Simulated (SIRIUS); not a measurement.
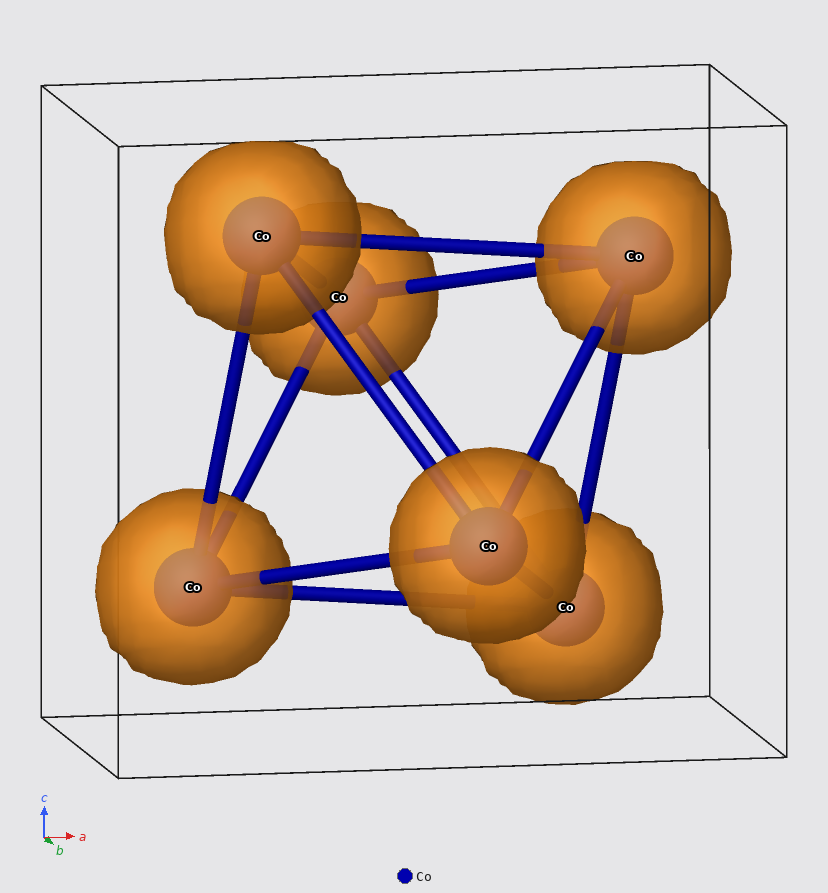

Co. Isosurface of the spin density (up minus down) at +0.4 e/Å³ (orange), seen at an oblique angle. Sticks mark near contacts.

Space group C2/m (the symbol depends on the tolerance); a cell that goes back to a database of computed crystals (as listed there, or changed since), not necessarily the ambient phase; spin-polarised.

All numbers below come from Kohn-Sham DFT of a periodic cell, PBEsol, all-electron FP-LAPW (SIRIUS 7.12.0).

### Describe the spin distribution.

The largest spin moments sit on Co: +1.6 μB (×4) in one cell of 4 atoms: parallel moments (a ferromagnetic arrangement) in this solution. The cell of the calculation (2 atoms) carries 3.2 μB of net spin moment.

A run of the PBEsol single point behind this (2 atoms in its input) took 4.3 min (wall time) on one thread of Intel Xeon Platinum 8488C (Sapphire Rapids). The host was shared with other jobs.
